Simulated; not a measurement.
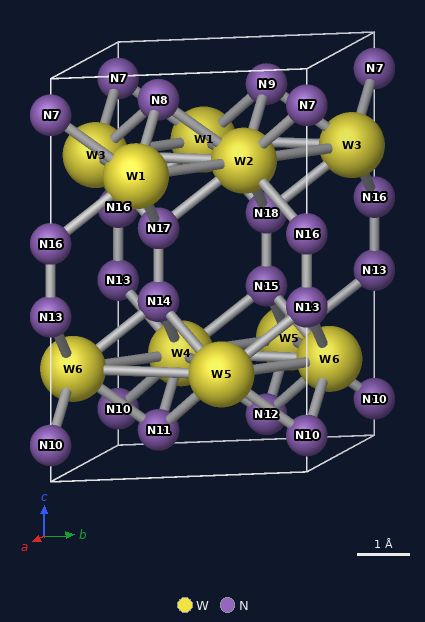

**Figure 1.** The structure as given in the input (ball-and-stick view of the cell of the calculation, seen slightly off an axis; atoms are numbered from 1 in the order of the input).

Molecular dynamics, with input and output: WN2 (part 1 of 5)

WN2 (P6₃/mmc, 18 atoms in the cell), computed with DFT PBE, scalar-relativistic, plane waves, PAW, no spin polarisation.

The structure derives from a Materials Project entry. It belongs to a series of runs on one base structure; here: dynamics (NVT, Langevin thermostat) at 1800 K, volume × 1.06. Figures and captions count atoms from 1; the log counts them from 0 in places.

**The input**
```yaml
crystal:
  lattice:
    - [4.4698162507, -2.5806496155, 0.0]
    - [-1.0e-10, 5.1612992311, 0.0]
    - [0.0, 0.0, 7.913619218]
  atoms:
    - { symbol: W, position: [0.0, 0.3333333333, 0.75] }
    - { symbol: W, position: [0.6666666667, 0.6666666667, 0.75] }
    - { symbol: W, position: [0.3333333333, 1.0, 0.75] }
    - { symbol: W, position: [0.3333333333, 0.3333333333, 0.25] }
    - { symbol: W, position: [0.0, 0.6666666667, 0.25] }
    - { symbol: W, position: [0.6666666667, 1.0, 0.25] }
    - { symbol: "N", position: [0.0, 0.0, 0.9095909] }
    - { symbol: "N", position: [0.6666666667, 0.3333333333, 0.9095909] }
    - { symbol: "N", position: [0.3333333333, 0.6666666667, 0.9095909] }
    - { symbol: "N", position: [0.0, 0.0, 0.0904091] }
    - { symbol: "N", position: [0.6666666667, 0.3333333333, 0.0904091] }
    - { symbol: "N", position: [0.3333333333, 0.6666666667, 0.0904091] }
    - { symbol: "N", position: [0.0, 0.0, 0.4095909] }
    - { symbol: "N", position: [0.6666666667, 0.3333333333, 0.4095909] }
    - { symbol: "N", position: [0.3333333333, 0.6666666667, 0.4095909] }
    - { symbol: "N", position: [0.0, 0.0, 0.5904091] }
    - { symbol: "N", position: [0.6666666667, 0.3333333333, 0.5904091] }
    - { symbol: "N", position: [0.3333333333, 0.6666666667, 0.5904091] }
basis:
  ecutwfc: 420
kpoints:
  mp_grid: { grid: [2, 2, 2], shift: [0.5, 0.5, 0.5] }
hamiltonian:
  xc: pbe
scf:
  occupations: { method: fermi_dirac, width: 0.1551 }
  lower_state_search: "off"
  convergence: { dr2_threshold: 1.0e-07 }
output:
  forces: true
  stress: true
md:
  timestep: 1.0
  n_steps: 46
  ensemble: nvt_langevin
  temperature: 1800.0
  initial_velocities: maxwell_boltzmann
  seed: 65078
  friction: 0.005
```

Run on 4 threads of an Arm (aarch64) CPU, shared host.

Command:
```bash
dft run input.yaml --threads 4 --pin off --max-ram 5120MiB --backend cpu --events-out ev --progress --plain --runs-dir out
```

**Log**
```
Warning: md: disabling space-group detection — thermal motion breaks the input geometry's symmetry, so no spatial operation reduces the k-mesh or symmetrises the density; time reversal is kept, so that k and −k are solved as one point where they differ and the mesh holds both, and exact exchange and, on two spinor components, a DFT+U term hold to it where the run has them: on two components no moment then forms, and a state that bears one, which a typed moment (crystal.atoms[].spin; refused beside efield: under a hybrid functional) reaches, can lie lower, under hf by electronvolts; crystal.symmetry.detect: false (a key that needs symmetry detection or time reversal refuses this as the deck is read) with time_reversal: false beside it drops time reversal too
Warning: output.stress: scf.convergence.dr2_threshold = 1e-7 eV (the SCF's general default) is looser than the 1.8e-9 eV advised for a printed stress (1e-10 eV for each atom of the cell: 18). What an SCF threshold leaves in a stress goes as its square root, and in the free energy as the threshold itself, and one threshold admits the most on a small cell: of the crystals measured, under no hybrid functional and no lock of the moments, on runs that ended without the residual-converged pass, on stresses that held no estimate of that error, the worst erred by over 100 MPa in a component at 1e-7 eV an atom and by under 5 at 1e-10. Set scf.convergence.dr2_threshold to 1.8e-9 eV or tighter. The threshold is an SCF's pass mark: one that does not reach it within its budget of iterations ends unconverged, or closes short of it on a stop that the run arms, and scf.convergence.dr2_threshold's page says what that costs each kind of run
band count auto-derived: 91 (N_el = 144.0; filled up to band 72; 90 by the electrons, moments and atoms)
Engine: dft, aarch64-unknown-linux-gnu
Pseudopotentials: kind: paw
Pseudopotential: W, paw, valence charge 14, recommended cutoff 420 eV (normal), W.paw
Pseudopotential: N, paw, valence charge 5, recommended cutoff 420 eV (normal), N.paw
Functional definition: PBE
  parameter kappa = 0.804
  parameter beta = 0.06672455060314922
  exchange = pbe_x(kappa = kappa, mu = beta*pi^2/3)
  correlation = pbe_c(beta = beta)
Crystal: 18 atoms, lattice volume = 182.568 Å³
Basis set: ecut = 420 eV, 3561 PW (Γ), exchange–correlation on 72×72×108 points (8 copies of the dense FFT grid, shifted against one another)
Bands: 91, of which v1, the nominal top of the filled ones, is band 72 counted from 1 (71 counted from 0)
Symmetry: 1 space group operations
k-points: 4 of 8 (time reversal used)
Non-local potential: W, projectors of the file, l = 0: 3, l = 1: 2, l = 2: 2, l = 3: 1
Non-local potential: N, projectors of the file, l = 0: 2, l = 1: 2, l = 2: 1
PAW form: soft (Blöchl's): semilocal exchange-correlation on the pseudo side does not see the compensation charge
PAW one-centre angular grid: W, 590 points (default); XC on 64 Gauss nodes
PAW one-centre angular grid: N, 110 points (default); XC on 64 Gauss nodes
Initial density: superposition of atomic densities (neutral atoms: chi_scale 0, normalization atom), corrected by the library's trained network
Initial wavefunctions: pseudopotential atomic-orbital guess
Functional: x = pbe(κ = 0.804, μ = 0.2195149727645171), c = pbe(β = 0.06672455060314922)
SCF iter   1: F=—  HF=-66921.237400 eV  |F-HF|=—  |Δ(HF+E_count)|=         —  Δρ=1.09e-2  dr2=1.74e-1  ethr=1.77e-3  ⟨swp⟩=5.0  Hψ=1384  notcnv=0
preconditioner: auto → Resta (q_TF=auto, 2.622 Å⁻¹)  ε∞=7.3  [insulator: Δε(μ)=2.100 eV  Ē_g=10.743 eV  σ=0.155 eV  W_gap=1.00  n_scr=54 (ndim 8)  ℏωp=26.9 eV  f_vac=0.000  D(μ)=0.03/eV (n_scr^D=0)  ε∞_Penn≈7.3]
SCF iter   2: F=—  HF=-66921.230964 eV  |F-HF|=—  |Δ(HF+E_count)|=   6.44e-3  Δρ=5.90e-3  dr2=5.13e-2  ethr=1.21e-4  ⟨swp⟩=1.0  Hψ=420  notcnv=0
SCF iter   3: F=—  HF=-66921.229067 eV  |F-HF|=—  |Δ(HF+E_count)|=   1.90e-3  Δρ=7.60e-4  dr2=1.05e-3  ethr=3.57e-5  ⟨swp⟩=2.0  Hψ=486  notcnv=0
SCF iter   4: F=—  HF=-66921.229261 eV  |F-HF|=—  |Δ(HF+E_count)|=   1.94e-4  Δρ=1.99e-4  dr2=6.63e-5  ethr=7.26e-7  ⟨swp⟩=2.0  Hψ=528  notcnv=0
SCF iter   5: F=—  HF=-66921.229125 eV  |F-HF|=—  |Δ(HF+E_count)|=   1.36e-4  Δρ=4.58e-5  dr2=3.56e-6  ethr=4.61e-8  ⟨swp⟩=2.0  Hψ=558  notcnv=0
SCF iter   6: F=-66921.229129 eV  HF=-66921.229129 eV  |F-HF|=5.35e-8  |Δ(HF+E_count)|=   4.32e-6  Δρ=7.90e-6  dr2=6.93e-8  ethr=6.94e-11  ⟨swp⟩=4.0  Hψ=1616  notcnv=0
SCF 1 converged in 6 iterations: F = -66921.229129 eV  dr2 = 6.93e-8
  greatest PAW one-centre occupation: 1.000 electrons in one spin orbital (limit 2), on the W atom at site 3 (counted from 0), in its partial waves of l = 0
md step     0: t =     0.00 fs  T =  1700.0 K  F+E_penalty+E_count = -66921.22912945 eV  E_kin = 3.955356 eV  P_inst = -13.7771 GPa  (6 SCF iters)
Initial density: handed on by an earlier stage of this run
Initial wavefunctions: those handed on with the density
iter 1 solved again at ethr=1.33e-5 eV; its pass at ethr=3.10e-3 eV (dr2=1.92e-2 eV) is discarded
SCF iter   1: F=—  HF=-66921.194718 eV  |F-HF|=—  |Δ(HF+E_count)|=         —  Δρ=4.24e-3  dr2=1.46e-2  ethr=1.33e-5  ⟨swp⟩=2.0  Hψ=1933  notcnv=0
preconditioner: auto → Resta (q_TF=auto, 2.622 Å⁻¹)  ε∞=7.2  [insulator: Δε(μ)=2.085 eV  Ē_g=10.787 eV  σ=0.155 eV  W_gap=1.00  n_scr=54 (ndim 8)  ℏωp=26.9 eV  f_vac=0.000  D(μ)=0.03/eV (n_scr^D=0)  ε∞_Penn≈7.2]
SCF iter   2: F=—  HF=-66921.192720 eV  |F-HF|=—  |Δ(HF+E_count)|=   2.00e-3  Δρ=2.17e-3  dr2=3.72e-3  ethr=1.01e-5  ⟨swp⟩=1.5  Hψ=457  notcnv=0
SCF iter   3: F=—  HF=-66921.192174 eV  |F-HF|=—  |Δ(HF+E_count)|=   5.46e-4  Δρ=2.52e-4  dr2=8.10e-5  ethr=2.58e-6  ⟨swp⟩=2.0  Hψ=528  notcnv=0
SCF iter   4: F=—  HF=-66921.192035 eV  |F-HF|=—  |Δ(HF+E_count)|=   1.39e-4  Δρ=6.32e-5  dr2=5.40e-6  ethr=5.63e-8  ⟨swp⟩=2.0  Hψ=537  notcnv=0
SCF iter   5: F=—  HF=-66921.192036 eV  |F-HF|=—  |Δ(HF+E_count)|=   1.73e-6  Δρ=1.49e-5  dr2=4.45e-7  ethr=3.75e-9  ⟨swp⟩=2.0  Hψ=551  notcnv=0
SCF iter   6: F=-66921.192037 eV  HF=-66921.192037 eV  |F-HF|=1.11e-8  |Δ(HF+E_count)|=   2.27e-7  Δρ=3.65e-6  dr2=2.49e-8  ethr=6.94e-11  ⟨swp⟩=5.0  Hψ=1293  notcnv=0
SCF 2 converged in 6 iterations: F = -66921.192037 eV  dr2 = 2.49e-8
  greatest PAW one-centre occupation: 1.000 electrons in one spin orbital (limit 2), on the W atom at site 4 (counted from 0), in its partial waves of l = 0
md step     1: t =     1.00 fs  T =  1624.3 K  F+E_penalty+E_count = -66921.19203657 eV  E_kin = 3.779178 eV  P_inst = -13.5565 GPa  (6 SCF iters)
[... from here on the SCF iterations and repeated set-up lines of each step are left out, up to the last step ...]
SCF 3 converged in 6 iterations: F = -66921.062760 eV  dr2 = 2.60e-8
md step     2: t =     2.00 fs  T =  1529.0 K  F+E_penalty+E_count = -66921.06276037 eV  E_kin = 3.557414 eV  P_inst = -13.1192 GPa  (6 SCF iters)
SCF 4 converged in 6 iterations: F = -66920.858012 eV  dr2 = 2.59e-8
md step     3: t =     3.00 fs  T =  1361.9 K  F+E_penalty+E_count = -66920.85801167 eV  E_kin = 3.168691 eV  P_inst = -12.5908 GPa  (6 SCF iters)
SCF 5 converged in 6 iterations: F = -66920.603840 eV  dr2 = 1.91e-8
md step     4: t =     4.00 fs  T =  1187.1 K  F+E_penalty+E_count = -66920.60384039 eV  E_kin = 2.762041 eV  P_inst = -11.9793 GPa  (6 SCF iters)
SCF 6 converged in 4 iterations: F = -66920.323798 eV  dr2 = 3.14e-8
md step     5: t =     5.00 fs  T =  1071.1 K  F+E_penalty+E_count = -66920.32379799 eV  E_kin = 2.492160 eV  P_inst = -11.2706 GPa  (4 SCF iters)
SCF 7 converged in 4 iterations: F = -66920.033503 eV  dr2 = 2.56e-8
md step     6: t =     6.00 fs  T =   974.4 K  F+E_penalty+E_count = -66920.03350281 eV  E_kin = 2.267053 eV  P_inst = -10.5581 GPa  (4 SCF iters)
SCF 8 converged in 4 iterations: F = -66919.752431 eV  dr2 = 2.13e-8
md step     7: t =     7.00 fs  T =   801.0 K  F+E_penalty+E_count = -66919.75243123 eV  E_kin = 1.863743 eV  P_inst = -10.0168 GPa  (4 SCF iters)
SCF 9 converged in 4 iterations: F = -66919.495741 eV  dr2 = 1.69e-8
md step     8: t =     8.00 fs  T =   721.7 K  F+E_penalty+E_count = -66919.49574116 eV  E_kin = 1.679259 eV  P_inst = -9.4677 GPa  (4 SCF iters)
SCF 10 converged in 4 iterations: F = -66919.279194 eV  dr2 = 1.05e-8
md step     9: t =     9.00 fs  T =   622.8 K  F+E_penalty+E_count = -66919.27919380 eV  E_kin = 1.448963 eV  P_inst = -9.1086 GPa  (4 SCF iters)
SCF 11 converged in 6 iterations: F = -66919.110874 eV  dr2 = 4.73e-9
md step    10: t =    10.00 fs  T =   616.6 K  F+E_penalty+E_count = -66919.11087396 eV  E_kin = 1.434642 eV  P_inst = -8.7933 GPa  (6 SCF iters)
SCF 12 converged in 4 iterations: F = -66918.993302 eV  dr2 = 2.47e-8
md step    11: t =    11.00 fs  T =   550.7 K  F+E_penalty+E_count = -66918.99330158 eV  E_kin = 1.281325 eV  P_inst = -8.7341 GPa  (4 SCF iters)
SCF 13 converged in 4 iterations: F = -66918.936929 eV  dr2 = 2.80e-8
md step    12: t =    12.00 fs  T =   527.9 K  F+E_penalty+E_count = -66918.93692868 eV  E_kin = 1.228350 eV  P_inst = -8.8179 GPa  (4 SCF iters)
SCF 14 converged in 4 iterations: F = -66918.918510 eV  dr2 = 1.61e-8
md step    13: t =    13.00 fs  T =   502.5 K  F+E_penalty+E_count = -66918.91851001 eV  E_kin = 1.169230 eV  P_inst = -9.0275 GPa  (4 SCF iters)
SCF 15 converged in 4 iterations: F = -66918.931104 eV  dr2 = 8.07e-9
md step    14: t =    14.00 fs  T =   487.4 K  F+E_penalty+E_count = -66918.93110351 eV  E_kin = 1.134128 eV  P_inst = -9.2949 GPa  (4 SCF iters)
SCF 16 converged in 4 iterations: F = -66918.984612 eV  dr2 = 1.16e-8
md step    15: t =    15.00 fs  T =   491.1 K  F+E_penalty+E_count = -66918.98461194 eV  E_kin = 1.142617 eV  P_inst = -9.6288 GPa  (4 SCF iters)
SCF 17 converged in 4 iterations: F = -66919.069670 eV  dr2 = 1.66e-8
md step    16: t =    16.00 fs  T =   539.5 K  F+E_penalty+E_count = -66919.06966998 eV  E_kin = 1.255176 eV  P_inst = -9.9671 GPa  (4 SCF iters)
SCF 18 converged in 4 iterations: F = -66919.168850 eV  dr2 = 1.54e-8
md step    17: t =    17.00 fs  T =   596.0 K  F+E_penalty+E_count = -66919.16884999 eV  E_kin = 1.386759 eV  P_inst = -10.3248 GPa  (4 SCF iters)
SCF 19 converged in 4 iterations: F = -66919.257198 eV  dr2 = 1.80e-8
md step    18: t =    18.00 fs  T =   677.1 K  F+E_penalty+E_count = -66919.25719804 eV  E_kin = 1.575323 eV  P_inst = -10.6324 GPa  (4 SCF iters)
SCF 20 converged in 4 iterations: F = -66919.323820 eV  dr2 = 3.06e-8
md step    19: t =    19.00 fs  T =   708.1 K  F+E_penalty+E_count = -66919.32382010 eV  E_kin = 1.647580 eV  P_inst = -10.9451 GPa  (4 SCF iters)
SCF 21 converged in 6 iterations: F = -66919.364285 eV  dr2 = 1.74e-8
md step    20: t =    20.00 fs  T =   732.4 K  F+E_penalty+E_count = -66919.36428548 eV  E_kin = 1.704031 eV  P_inst = -11.1824 GPa  (6 SCF iters)
SCF 22 converged in 4 iterations: F = -66919.379241 eV  dr2 = 3.49e-8
md step    21: t =    21.00 fs  T =   750.6 K  F+E_penalty+E_count = -66919.37924087 eV  E_kin = 1.746323 eV  P_inst = -11.3386 GPa  (4 SCF iters)
SCF 23 converged in 4 iterations: F = -66919.383214 eV  dr2 = 3.95e-8
md step    22: t =    22.00 fs  T =   821.5 K  F+E_penalty+E_count = -66919.38321370 eV  E_kin = 1.911475 eV  P_inst = -11.3726 GPa  (4 SCF iters)
SCF 24 converged in 4 iterations: F = -66919.377730 eV  dr2 = 3.85e-8
md step    23: t =    23.00 fs  T =   838.7 K  F+E_penalty+E_count = -66919.37773007 eV  E_kin = 1.951501 eV  P_inst = -11.4512 GPa  (4 SCF iters)
SCF 25 converged in 4 iterations: F = -66919.366011 eV  dr2 = 2.06e-8
md step    24: t =    24.00 fs  T =   849.1 K  F+E_penalty+E_count = -66919.36601055 eV  E_kin = 1.975690 eV  P_inst = -11.5278 GPa  (4 SCF iters)
SCF 26 converged in 4 iterations: F = -66919.361543 eV  dr2 = 3.54e-8
md step    25: t =    25.00 fs  T =   841.6 K  F+E_penalty+E_count = -66919.36154326 eV  E_kin = 1.958178 eV  P_inst = -11.6458 GPa  (4 SCF iters)
SCF 27 converged in 4 iterations: F = -66919.378148 eV  dr2 = 5.29e-8
md step    26: t =    26.00 fs  T =   783.2 K  F+E_penalty+E_count = -66919.37814793 eV  E_kin = 1.822309 eV  P_inst = -11.8778 GPa  (4 SCF iters)
SCF 28 converged in 4 iterations: F = -66919.411738 eV  dr2 = 2.58e-8
md step    27: t =    27.00 fs  T =   818.5 K  F+E_penalty+E_count = -66919.41173821 eV  E_kin = 1.904367 eV  P_inst = -12.0164 GPa  (4 SCF iters)
SCF 29 converged in 4 iterations: F = -66919.452513 eV  dr2 = 2.67e-8
md step    28: t =    28.00 fs  T =   869.0 K  F+E_penalty+E_count = -66919.45251260 eV  E_kin = 2.021798 eV  P_inst = -12.1405 GPa  (4 SCF iters)
SCF 30 converged in 4 iterations: F = -66919.499217 eV  dr2 = 3.55e-8
md step    29: t =    29.00 fs  T =   870.8 K  F+E_penalty+E_count = -66919.49921673 eV  E_kin = 2.026016 eV  P_inst = -12.3166 GPa  (4 SCF iters)
SCF 31 converged in 6 iterations: F = -66919.540824 eV  dr2 = 1.50e-8
md step    30: t =    30.00 fs  T =   908.4 K  F+E_penalty+E_count = -66919.54082354 eV  E_kin = 2.113443 eV  P_inst = -12.4062 GPa  (6 SCF iters)
SCF 32 converged in 4 iterations: F = -66919.564693 eV  dr2 = 3.23e-8
md step    31: t =    31.00 fs  T =   914.0 K  F+E_penalty+E_count = -66919.56469272 eV  E_kin = 2.126604 eV  P_inst = -12.4647 GPa  (4 SCF iters)
SCF 33 converged in 4 iterations: F = -66919.569958 eV  dr2 = 6.14e-8
md step    32: t =    32.00 fs  T =   925.6 K  F+E_penalty+E_count = -66919.56995792 eV  E_kin = 2.153586 eV  P_inst = -12.4199 GPa  (4 SCF iters)
SCF 34 converged in 4 iterations: F = -66919.549031 eV  dr2 = 1.48e-8
md step    33: t =    33.00 fs  T =   915.0 K  F+E_penalty+E_count = -66919.54903078 eV  E_kin = 2.128964 eV  P_inst = -12.2976 GPa  (4 SCF iters)
SCF 35 converged in 4 iterations: F = -66919.502485 eV  dr2 = 4.69e-8
md step    34: t =    34.00 fs  T =   908.3 K  F+E_penalty+E_count = -66919.50248453 eV  E_kin = 2.113223 eV  P_inst = -12.0597 GPa  (4 SCF iters)
SCF 36 converged in 4 iterations: F = -66919.435003 eV  dr2 = 2.71e-8
md step    35: t =    35.00 fs  T =   847.1 K  F+E_penalty+E_count = -66919.43500263 eV  E_kin = 1.970938 eV  P_inst = -11.7904 GPa  (4 SCF iters)
SCF 37 converged in 4 iterations: F = -66919.351772 eV  dr2 = 1.95e-8
md step    36: t =    36.00 fs  T =   780.6 K  F+E_penalty+E_count = -66919.35177243 eV  E_kin = 1.816148 eV  P_inst = -11.4554 GPa  (4 SCF iters)
SCF 38 converged in 4 iterations: F = -66919.256752 eV  dr2 = 1.54e-8
md step    37: t =    37.00 fs  T =   723.6 K  F+E_penalty+E_count = -66919.25675201 eV  E_kin = 1.683480 eV  P_inst = -11.0530 GPa  (4 SCF iters)
SCF 39 converged in 4 iterations: F = -66919.153949 eV  dr2 = 1.69e-8
md step    38: t =    38.00 fs  T =   704.9 K  F+E_penalty+E_count = -66919.15394871 eV  E_kin = 1.639976 eV  P_inst = -10.5591 GPa  (4 SCF iters)
SCF 40 converged in 4 iterations: F = -66919.059943 eV  dr2 = 2.01e-8
md step    39: t =    39.00 fs  T =   657.9 K  F+E_penalty+E_count = -66919.05994253 eV  E_kin = 1.530781 eV  P_inst = -10.1218 GPa  (4 SCF iters)
SCF 41 converged in 6 iterations: F = -66918.984931 eV  dr2 = 1.14e-8
md step    40: t =    40.00 fs  T =   605.4 K  F+E_penalty+E_count = -66918.98493056 eV  E_kin = 1.408546 eV  P_inst = -9.7529 GPa  (6 SCF iters)
SCF 42 converged in 4 iterations: F = -66918.935876 eV  dr2 = 2.63e-8
md step    41: t =    41.00 fs  T =   596.1 K  F+E_penalty+E_count = -66918.93587564 eV  E_kin = 1.386968 eV  P_inst = -9.4147 GPa  (4 SCF iters)
SCF 43 converged in 4 iterations: F = -66918.910680 eV  dr2 = 1.85e-8
md step    42: t =    42.00 fs  T =   575.7 K  F+E_penalty+E_count = -66918.91068021 eV  E_kin = 1.339440 eV  P_inst = -9.1839 GPa  (4 SCF iters)
SCF 44 converged in 4 iterations: F = -66918.899909 eV  dr2 = 2.85e-8
md step    43: t =    43.00 fs  T =   575.5 K  F+E_penalty+E_count = -66918.89990928 eV  E_kin = 1.338905 eV  P_inst = -9.0224 GPa  (4 SCF iters)
SCF 45 converged in 4 iterations: F = -66918.906159 eV  dr2 = 3.18e-8
md step    44: t =    44.00 fs  T =   581.2 K  F+E_penalty+E_count = -66918.90615919 eV  E_kin = 1.352325 eV  P_inst = -8.9676 GPa  (4 SCF iters)
SCF 46 converged in 4 iterations: F = -66918.931021 eV  dr2 = 3.19e-8
md step    45: t =    45.00 fs  T =   603.5 K  F+E_penalty+E_count = -66918.93102110 eV  E_kin = 1.404042 eV  P_inst = -8.9961 GPa  (4 SCF iters)
iter 1 solved again at ethr=4.01e-6 eV; its pass at ethr=3.10e-3 eV (dr2=5.77e-3 eV) is discarded
SCF iter   1: F=—  HF=-66918.976823 eV  |F-HF|=—  |Δ(HF+E_count)|=         —  Δρ=2.75e-3  dr2=5.81e-3  ethr=4.01e-6  ⟨swp⟩=2.0  Hψ=1801  notcnv=0
preconditioner: auto → Resta (q_TF=auto, 2.622 Å⁻¹)  ε∞=7.3  [insulator: Δε(μ)=1.614 eV  Ē_g=10.704 eV  σ=0.155 eV  W_gap=0.99  n_scr=54 (ndim 8)  ℏωp=26.9 eV  f_vac=0.000  D(μ)=0.09/eV (n_scr^D=0)  ε∞_Penn≈7.3]
SCF iter   2: F=—  HF=-66918.976019 eV  |F-HF|=—  |Δ(HF+E_count)|=   8.04e-4  Δρ=1.46e-3  dr2=1.73e-3  ethr=4.01e-6  ⟨swp⟩=1.0  Hψ=364  notcnv=0
SCF iter   3: F=—  HF=-66918.975746 eV  |F-HF|=—  |Δ(HF+E_count)|=   2.73e-4  Δρ=1.46e-4  dr2=2.57e-5  ethr=1.20e-6  ⟨swp⟩=2.0  Hψ=539  notcnv=0
SCF iter   4: F=—  HF=-66918.975728 eV  |F-HF|=—  |Δ(HF+E_count)|=   1.79e-5  Δρ=4.05e-5  dr2=2.27e-6  ethr=1.79e-8  ⟨swp⟩=2.0  Hψ=533  notcnv=0
SCF iter   5: F=—  HF=-66918.975728 eV  |F-HF|=—  |Δ(HF+E_count)|=   6.43e-7  Δρ=8.48e-6  dr2=1.26e-7  ethr=1.58e-9  ⟨swp⟩=2.0  Hψ=564  notcnv=0
SCF iter   6: F=-66918.975728 eV  HF=-66918.975728 eV  |F-HF|=3.16e-9  |Δ(HF+E_count)|=   7.55e-8  Δρ=2.13e-6  dr2=7.53e-9  ethr=6.94e-11  ⟨swp⟩=4.0  Hψ=1127  notcnv=0
SCF 47 converged in 6 iterations: F = -66918.975728 eV  dr2 = 7.53e-9
md step    46: t =    46.00 fs  T =   684.3 K  F+E_penalty+E_count = -66918.97572850 eV  E_kin = 1.592072 eV  P_inst = -9.0522 GPa  (6 SCF iters)
```

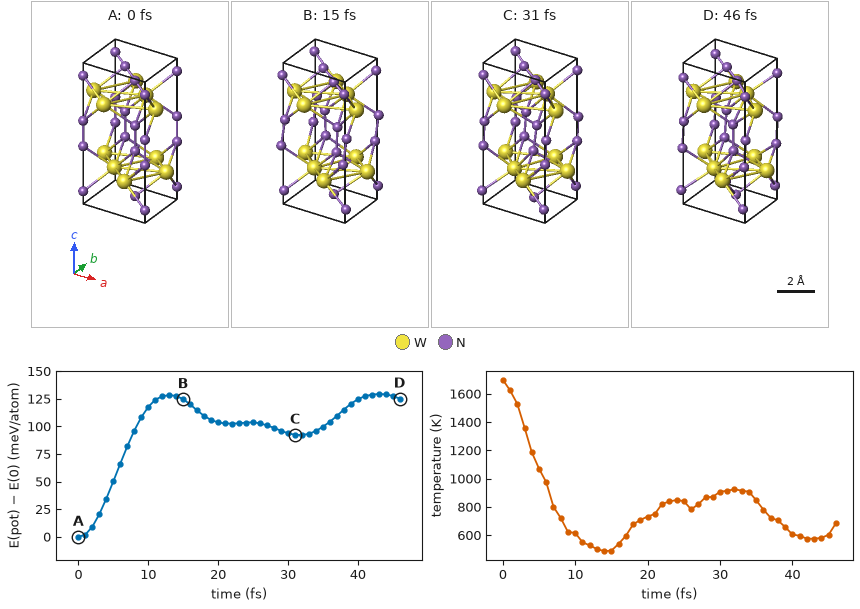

**Figure 2.** Frames of the molecular dynamics (ball-and-stick, simulation cell, seen slightly off an axis) above the curves, on which the letters mark them. The trajectory kept here has 47 frames over 46 fs. The temperature starts at 1700 K, ranges from 487 to 1700 K and averages 766 K over the second half. The potential energy ends 125.2 meV/atom above its first value. With the common drift removed, the root-mean-square displacement is 0.12 Å.

Cost: the PBE dynamics run behind this (18 atoms in its input) took 79 s of wall time on 4 threads (processor not recorded). The program was a development build.
